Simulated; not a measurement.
# Zn$_{8}$CuSe$_{4}$S$_{4}$: nudged elastic band (part 2 of 2)

Continued. System: Zn$_{8}$CuSe$_{4}$S$_{4}$ (defect cell, 17 atoms in the cell). Method: DFT PBEsol, scalar-relativistic, plane waves, PAW, no spin polarisation; cutoff 420 eV, 3×3×3 k-mesh, Gaussian smearing of 0.02 eV. The structure derives from a Materials Project entry. The run did not end well. It belongs to a series of runs on one base structure; here: climbing-image band for the jump of Cu by 3.71 A.

Geometry of the input (Å; fractional positions):
```
-3.8851  -3.8851  -5.4936
3.8851  -3.8851  5.4936
-3.8851  3.8851  5.4936
Zn 0.7406  0.8716  0.6280
Zn 0.7597  0.3865  0.1317
Zn 0.2441  0.8715  0.1316
Zn 0.2553  0.3865  0.6274
Zn 0.7504  0.8691  0.1192
Zn 0.7498  0.3732  0.6241
Zn 0.2498  0.8676  0.6183
Zn 0.2515  0.3448  0.0942
Se 0.4981  0.2488  0.7512
Se 0.4841  0.7254  0.2418
Se 1.0173  0.2579  0.2411
Se 1.0014  0.7520  0.7511
S  -0.0085  0.2442  0.7365
S  0.0002  0.7513  0.2524
S  0.5085  0.2441  0.2534
S  0.4995  0.7513  0.7516
Cu 0.7516  0.1141  0.3637
```

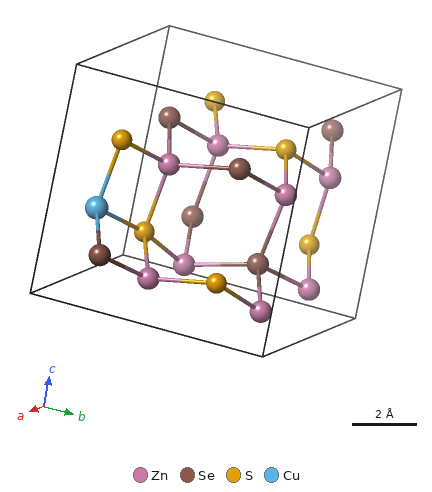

**Figure 1.** The structure as given in the input (ball-and-stick view of the cell of the calculation, seen slightly off an axis).

```
Step failed. What follows is not a result of the run: it is the report of the last solve that finished, which converged after 7 SCF iterations.
Free energy (F): -58081.432647 eV
Harris-Foulkes:  -58081.432647 eV  (|F-HF|=3.51e-8)
Internal energy: -58081.431364 eV  (E = F + TS)
E sigma→0 (E₀):  -58081.432005 eV
Entropy (-TS):   -0.001283 eV (-0.075 meV/atom)
Fermi energy:    9.943793 eV
--- Per-component energies (eV) ---
  E_band       = -1882.762562
  E_kinetic    = 2263.562797
  E_local      = -32197.919800  (includes V_loc(G=0)·N_el)
  E_nonlocal   = 3062.822915
  E_hartree    = 14521.647603
  E_xc         = -1977.534756
  E_vxc        = -1284.255368  (∫ρ·V_xc dr)
  E_paw        = -25763.350998  (= ΣΔE_a)
  E_vpaw       = -2770.262283  (= ΣTr[D̂ρ^β])
  E_aug_tail   = -0.004949  (compensation charges beyond the density's cutoff)
  E_ewald      = -18001.520815
  E_core_change = 10.866641  (= ΣΔE_core)
  E_smearing   = -0.001283  (= −TS)
  E_closure    = 0.000000  (closes the sum)
  Σ components = -58081.432647   (vs F -58081.432647, Δ=0.00e0)
--- Forces (eV/Å), atoms counted from 1 ---
  atom   1  Zn    -0.00225927    -0.00901083    -0.00200995
  atom   2  Zn     0.00491500    -0.00344544     0.00340704
  atom   3  Zn     0.00181098    -0.01273956     0.02259097
  atom   4  Zn     0.00321578     0.00827261    -0.00349320
  atom   5  Zn     0.00675198    -0.00613411     0.00742657
  atom   6  Zn    -0.00078703    -0.00100710     0.00562271
  atom   7  Zn    -0.01699341     0.00010756    -0.00711553
  atom   8  Zn     0.00865631    -0.00499649     0.00924354
  atom   9  Se     0.00364999     0.00361723    -0.00216972
  atom  10  Se     0.00690509    -0.00741240     0.00668186
  atom  11  Se    -0.00082283     0.00408374     0.00035767
  atom  12  Se    -0.00812584    -0.00621275     0.00471798
  atom  13  S      0.00337032    -0.00213955    -0.00331909
  atom  14  S     -0.00298761    -0.00539316     0.00863678
  atom  15  S      0.00241241    -0.00758202     0.00691931
  atom  16  S     -0.00261769    -0.00411815    -0.00229911
  atom  17  Cu    -0.00711064     0.05411388    -0.05521054
  max |Σ_I F_I| component: 1.65e-5 eV/Å
--- Band table (eV; the first three rows and the last of 14) ---
  k-point 0: bands = ["-103.8708", "-61.4856", "-61.4742", "-61.3079", "-39.6039", "-39.6021", "-39.5930", "-39.5907", "-39.5775", "-39.5756", "-39.5452", "-39.5418", "-39.5401", "-39.5369", "-39.4890", "-39.4878", "-39.4847", "-39.4841", "-39.4805", "-39.4802", "-39.4766", "-39.4751", "-39.4704", "-39.4692", "-6.2980", "-5.4355", "-5.3798", "-5.3089", "-5.2835", "-5.0687", "-5.0147", "-4.9477", "0.3292", "0.5189", "0.5240", "0.6293", "0.6931", "0.7127", "0.7329", "0.7408", "0.7514", "0.7609", "0.7875", "0.7979", "0.8016", "0.8414", "0.9277", "0.9445", "0.9802", "0.9864", "1.0039", "1.0096", "1.0522", "1.0549", "1.1169", "1.1202", "1.1240", "1.1324", "1.1701", "1.1776", "1.1789", "1.1963", "1.1982", "1.2273", "1.2374", "1.2435", "1.2782", "1.2805", "1.2985", "1.3296", "1.3463", "1.3706", "1.4937", "1.5474", "1.5954", "1.8134", "2.2816", "2.3332", "2.3443", "4.1662", "4.4184", "4.5067", "4.5746", "4.7348", "4.8301", "4.8856", "5.1039", "5.7429", "5.8735", "5.9478", "5.9891", "6.0008", "6.1198", "6.2864", "6.3790", "6.6376", "6.6758", "6.8726", "7.1717", "7.4661", "7.5085", "8.5196", "9.4318", "9.5227", "9.8850", "9.9320", "10.0696", "10.2461", "10.3236", "10.5222", "10.8079", "10.8646", "12.9379", "12.9400", "13.1285", "13.3085", "13.4663", "13.4790", "13.4872", "13.6004", "13.7689", "13.9909"]
  k-point 1: bands = ["-103.8708", "-61.4856", "-61.4742", "-61.3079", "-39.6039", "-39.6021", "-39.5930", "-39.5907", "-39.5775", "-39.5756", "-39.5452", "-39.5418", "-39.5401", "-39.5369", "-39.4890", "-39.4879", "-39.4847", "-39.4841", "-39.4805", "-39.4802", "-39.4766", "-39.4751", "-39.4704", "-39.4692", "-6.0938", "-5.6352", "-5.3394", "-5.2865", "-5.2403", "-5.1409", "-5.0870", "-5.0416", "0.4207", "0.5486", "0.5666", "0.6392", "0.7001", "0.7152", "0.7260", "0.7381", "0.7577", "0.7610", "0.7801", "0.7944", "0.8126", "0.8176", "0.8592", "0.9049", "0.9118", "0.9460", "0.9656", "0.9747", "0.9889", "1.0016", "1.0386", "1.0628", "1.0738", "1.1090", "1.1208", "1.1320", "1.1599", "1.1684", "1.1866", "1.2031", "1.2126", "1.2244", "1.2451", "1.2555", "1.2810", "1.3024", "1.3302", "1.3414", "1.9050", "2.0304", "2.1751", "2.4423", "2.5342", "2.5708", "2.9185", "3.9771", "4.1547", "4.3061", "4.4398", "4.5443", "4.7959", "4.8343", "5.0184", "5.1876", "5.3153", "5.3643", "5.5444", "5.6586", "5.7911", "6.0420", "6.1265", "6.2704", "6.3223", "6.5879", "6.7122", "7.0307", "7.2666", "9.6981", "9.9651", "10.1574", "10.4778", "10.7815", "10.9199", "11.0205", "11.1126", "11.6989", "11.8382", "11.9289", "12.5848", "12.7881", "12.9345", "13.2052", "13.4407", "13.5060", "13.8104", "13.8619", "14.3459", "14.4904"]
  k-point 2: bands = ["-103.8708", "-61.4856", "-61.4742", "-61.3079", "-39.6039", "-39.6021", "-39.5930", "-39.5907", "-39.5775", "-39.5756", "-39.5452", "-39.5418", "-39.5401", "-39.5369", "-39.4890", "-39.4879", "-39.4847", "-39.4841", "-39.4805", "-39.4802", "-39.4766", "-39.4751", "-39.4704", "-39.4692", "-6.1058", "-5.6090", "-5.3848", "-5.2846", "-5.2198", "-5.1365", "-5.0866", "-5.0314", "0.3642", "0.5641", "0.5685", "0.6519", "0.7166", "0.7247", "0.7279", "0.7514", "0.7560", "0.7676", "0.7963", "0.7989", "0.8242", "0.8331", "0.8686", "0.9205", "0.9246", "0.9527", "0.9541", "0.9603", "0.9715", "0.9993", "1.0266", "1.0287", "1.0389", "1.0578", "1.1173", "1.1397", "1.1410", "1.1699", "1.1717", "1.2079", "1.2091", "1.2356", "1.2394", "1.2633", "1.2794", "1.2888", "1.3322", "1.3629", "1.8289", "2.0466", "2.1568", "2.4916", "2.5359", "2.5891", "3.0035", "4.0734", "4.1907", "4.3887", "4.4042", "4.6609", "4.8201", "4.9398", "4.9447", "5.1914", "5.2952", "5.3111", "5.4315", "5.6375", "5.6472", "5.9904", "5.9967", "6.0427", "6.1474", "6.7032", "6.8342", "7.3146", "7.4123", "9.4760", "10.0307", "10.2791", "10.5842", "10.7263", "10.8409", "11.1130", "11.1653", "11.3713", "11.9001", "11.9294", "12.7039", "13.0205", "13.1126", "13.1202", "13.2486", "13.2798", "13.7480", "13.7695", "14.3653", "14.5621"]
  k-point 13: bands = ["-103.8708", "-61.4856", "-61.4742", "-61.3079", "-39.6039", "-39.6021", "-39.5930", "-39.5907", "-39.5775", "-39.5756", "-39.5452", "-39.5418", "-39.5401", "-39.5369", "-39.4890", "-39.4879", "-39.4847", "-39.4841", "-39.4805", "-39.4802", "-39.4766", "-39.4751", "-39.4704", "-39.4692", "-6.0300", "-5.4788", "-5.4329", "-5.3648", "-5.3048", "-5.2882", "-5.0602", "-4.9431", "0.3979", "0.5753", "0.5956", "0.6570", "0.6966", "0.7270", "0.7469", "0.7503", "0.7639", "0.7747", "0.7984", "0.8034", "0.8261", "0.8347", "0.8724", "0.8945", "0.8998", "0.9232", "0.9398", "0.9570", "0.9781", "0.9960", "1.0065", "1.0369", "1.0424", "1.0561", "1.1034", "1.1102", "1.1236", "1.1458", "1.1638", "1.1665", "1.1893", "1.1987", "1.2137", "1.2222", "1.2244", "1.2502", "1.4506", "1.4550", "2.1715", "2.3179", "2.3972", "2.4708", "2.4950", "2.6423", "3.3109", "3.7909", "4.1572", "4.2961", "4.4103", "4.4393", "4.6564", "4.8158", "4.9144", "4.9887", "5.0463", "5.2790", "5.3465", "5.5808", "5.8607", "5.8645", "5.9574", "6.0284", "6.3387", "6.6056", "6.6339", "6.8142", "7.1374", "10.1586", "10.3729", "10.8085", "11.0102", "11.0230", "11.2462", "11.3873", "11.4685", "11.6395", "11.9200", "12.0504", "12.1943", "12.8364", "13.0959", "13.1873", "13.2261", "13.8155", "14.1280", "14.1931", "14.3389", "14.3822"]
End of that report.
this run last wrote the band of iteration 10 to [file]
Error: NEB band stopped at iteration 10: every band force meets `neb.f_tol`, and the climbing image, 0.24 eV above the higher end point, is dissociated in a way that neither end point is, and its saddle order is undetermined (no order was read). Sites 14 and 16 (counted from 0) are 1.9 times as far apart as at the end point where they are nearer, so the climb may have torn a bond. Start a new band with more images (`neb.images`) or from another path (`neb.initial_path`). A path that does dissociate there converges only with that order determined (see `neb.climbing`), or under `neb.climbing: false`, which gives no saddle point. If the run saves its iterations (`checkpoint.write`), a resume makes this one's close again, and those of its solves that it does not hold; the last `neb_iteration` event holds every image's energy and geometry and what the close read of one, if anything (`data.images[]`: `lagrangian_ev`, `positions_ang`; `data.climbing_image`, where one climbs; `data.climbing_image_order`)
this run wrote the band of iteration 10 to [file] as well, whether or not its events were kept: a new run's `neb.initial_path` can list its `images[].positions_ang`
a run's events are kept only if it was started with --events-out <file>, and are in that file
```

### The last band as extended XYZ (Å, eV, eV/Å)
```
17
Lattice="-3.8851 -3.8851 -5.4936 3.8851 -3.8851 5.4936 -3.8851 3.8851 5.4936" Properties=species:S:1:pos:R:3:forces:R:3 image=0 energy=-58081.60082
Zn   -1.9307   -3.8236    4.1699    0.0007   0.0014   0.0001
Zn   -1.9615   -3.9415   -1.3267   -0.0007  -0.0015   0.0002
Zn    1.9265   -3.8232    4.1696   -0.0008   0.0013  -0.0001
Zn   -1.9278   -0.0562    4.1672    0.0005  -0.0016   0.0003
Zn   -0.0020   -5.8289    1.3065    0.0000   0.0002   0.0008
Zn   -3.8877   -1.9383    1.3601    0.0001  -0.0003   0.0008
Zn   -0.0020   -1.9392    6.7906   -0.0001   0.0000   0.0004
Zn   -0.0036   -1.9507    1.0304    0.0002   0.0003  -0.0012
Se   -3.8871    0.0167    2.7570   -0.0001  -0.0004   0.0002
Se   -0.0021   -3.7593    2.6541    0.0000  -0.0073   0.0005
Se   -3.8872   -4.0176   -2.8472    0.0000   0.0079   0.0010
Se   -3.8871   -3.8942    2.7561   -0.0001   0.0004   0.0003
S    -1.8797    1.9457    5.4342    0.0029  -0.0003   0.0002
S     1.9377   -1.9390    5.5126    0.0016   0.0000   0.0005
S    -2.0116   -1.9393   -0.0607   -0.0026  -0.0003   0.0004
S    -1.9418   -1.9391    5.5125   -0.0017   0.0000   0.0006
Cu   -3.8892   -1.9505   -1.5039    0.0001   0.0004  -0.0050
17
Lattice="-3.8851 -3.8851 -5.4936 3.8851 -3.8851 5.4936 -3.8851 3.8851 5.4936" Properties=species:S:1:pos:R:3:forces:R:3 image=1 energy=-58081.43258
Zn   -1.9254   -3.7021    4.2416   -0.0061   0.0064  -0.0076
Zn   -1.9414   -3.9089   -1.3485   -0.0009  -0.0008  -0.0055
Zn    1.9541   -3.8207    4.1561   -0.0049   0.0086  -0.0092
Zn   -1.9336   -0.1073    4.2233    0.0002  -0.0165   0.0067
Zn    0.0762   -5.7856    1.2225   -0.0089  -0.0024   0.0021
Zn   -3.8962   -1.9245    1.3001   -0.0035   0.0048  -0.0033
Zn    0.1913   -1.9148    6.8980    0.0077   0.0032   0.0034
Zn   -0.1219   -1.9147    1.0494   -0.0124   0.0018  -0.0222
Se   -3.8460   -0.0117    2.7652    0.0032   0.0036   0.0020
Se    0.0421   -3.7228    2.6783   -0.0070   0.0073  -0.0066
Se   -3.8499   -3.9768   -2.8312   -0.0060  -0.0085  -0.0049
Se   -3.8361   -3.8253    2.7781    0.0035  -0.0006  -0.0006
S    -1.9365    1.9762    5.5034   -0.0051  -0.0029  -0.0082
S     2.0102   -1.9183    5.4732   -0.0024   0.0034   0.0027
S    -2.0634   -1.9243   -0.1320   -0.0077   0.0024  -0.0067
S    -1.8022   -1.8995    5.6152   -0.0031  -0.0028   0.0026
Cu   -4.8297   -1.9050   -2.0507    0.0534  -0.0070   0.0552
17
Lattice="-3.8851 -3.8851 -5.4936 3.8851 -3.8851 5.4936 -3.8851 3.8851 5.4936" Properties=species:S:1:pos:R:3:forces:R:3 image=2 energy=-58081.35918
Zn   -1.8969   -3.7340    4.3031    0.0009  -0.0047   0.0064
Zn   -1.9387   -3.8704   -1.3051    0.0043  -0.0136   0.0022
Zn    1.9751   -3.8777    4.2229   -0.0018   0.0020  -0.0013
Zn   -1.9199    0.0968    4.1502   -0.0001   0.0221  -0.0004
Zn    0.1468   -5.7798    1.1915   -0.0052   0.0015  -0.0064
Zn   -3.8723   -1.9366    1.3042   -0.0140   0.0042  -0.0021
Zn    0.0950   -1.9176    6.8368    0.0226   0.0001   0.0004
Zn    0.0052   -1.9080    1.2699    0.0020  -0.0018   0.0015
Se   -3.8948   -0.0077    2.7464    0.0078   0.0077   0.0002
Se    0.0598   -3.8226    2.7469    0.0012   0.0014   0.0000
Se   -3.8324   -3.8422   -2.7991   -0.0046  -0.0023  -0.0056
Se   -3.8438   -3.8298    2.7989   -0.0017  -0.0043   0.0060
S    -1.9218    2.0139    5.5211    0.0037   0.0026  -0.0119
S     2.0113   -1.9196    5.4654    0.0022   0.0033   0.0107
S    -1.9393   -1.9372   -0.0005    0.0030   0.0026  -0.0002
S    -1.8033   -1.7999    5.4945   -0.0062  -0.0072  -0.0005
Cu   -5.6099   -1.7214   -2.7454   -0.0139  -0.0137   0.0010
17
Lattice="-3.8851 -3.8851 -5.4936 3.8851 -3.8851 5.4936 -3.8851 3.8851 5.4936" Properties=species:S:1:pos:R:3:forces:R:3 image=3 energy=-58081.43265
Zn   -1.9017   -3.8052    4.2711   -0.0023  -0.0090  -0.0020
Zn   -1.9257   -3.8926   -1.3003    0.0049  -0.0034   0.0034
Zn    1.9691   -4.0032    4.4443    0.0018  -0.0127   0.0226
Zn   -1.9160    0.1944    4.0894    0.0032   0.0083  -0.0035
Zn    0.1816   -5.8069    1.2522    0.0068  -0.0061   0.0074
Zn   -3.9101   -1.9378    1.3483   -0.0008  -0.0010   0.0056
Zn   -0.1084   -1.9300    6.7642   -0.0170   0.0001  -0.0071
Zn    0.0632   -1.9273    1.3372    0.0087  -0.0050   0.0092
Se   -3.8979    0.0425    2.7284    0.0037   0.0036  -0.0022
Se    0.1612   -3.8392    2.8153    0.0069  -0.0074   0.0067
Se   -3.8267   -3.8326   -2.7781   -0.0008   0.0041   0.0004
Se   -3.9781   -3.8462    2.8313   -0.0081  -0.0062   0.0047
S    -1.9195    2.0138    5.5139    0.0034  -0.0021  -0.0033
S     1.9750   -1.9328    5.4838   -0.0030  -0.0054   0.0086
S    -1.9255   -2.0599    0.1318    0.0024  -0.0076   0.0069
S    -1.9007   -1.7986    5.3723   -0.0026  -0.0041  -0.0023
Cu   -5.7912   -0.9400   -3.4434   -0.0071   0.0541  -0.0552
17
Lattice="-3.8851 -3.8851 -5.4936 3.8851 -3.8851 5.4936 -3.8851 3.8851 5.4936" Properties=species:S:1:pos:R:3:forces:R:3 image=4 energy=-58081.60082
Zn   -1.9438   -3.8831    4.1871    0.0002   0.0000  -0.0008
Zn   -1.9383   -3.8824   -1.3601   -0.0003  -0.0001  -0.0008
Zn    1.9343   -3.8815    4.4632    0.0003  -0.0002   0.0012
Zn   -1.9392    0.0020    4.1966    0.0000   0.0001  -0.0004
Zn    0.0619   -5.8116    1.3240    0.0013   0.0008   0.0001
Zn   -3.9413   -1.9573    1.3264   -0.0016  -0.0005  -0.0003
Zn   -0.0564   -1.9236    6.8203   -0.0015   0.0007  -0.0002
Zn    0.0615   -1.9544    1.3237    0.0014  -0.0007  -0.0001
Se   -3.8684    0.0021    2.7366   -0.0004   0.0001  -0.0002
Se    0.1258   -3.8830    2.8394   -0.0073   0.0000  -0.0005
Se   -3.8942   -3.8831   -2.7561    0.0004   0.0001  -0.0003
Se   -4.0176   -3.8830    2.8472    0.0079   0.0000  -0.0010
S    -1.9391    1.9418    5.4746    0.0000   0.0017  -0.0006
S     1.9458   -1.8735    5.5543   -0.0003   0.0026  -0.0004
S    -1.9393   -2.0054    0.0594   -0.0003  -0.0029  -0.0002
S    -1.9390   -1.9377    5.4746    0.0000  -0.0016  -0.0005
Cu   -5.8356    0.0041   -3.9896    0.0004  -0.0001   0.0050
```

The PBEsol path search behind this (17 atoms in its input) lasted 31 min of wall time on 4 threads of Arm Neoverse N1, with a peak memory of 2.7 GiB. Command: `dft run input.yaml --threads 4 --pin off --max-ram 8192MiB --backend cpu --events-out ev --progress --plain --runs-dir out`. The host was shared, and the program was a development build.
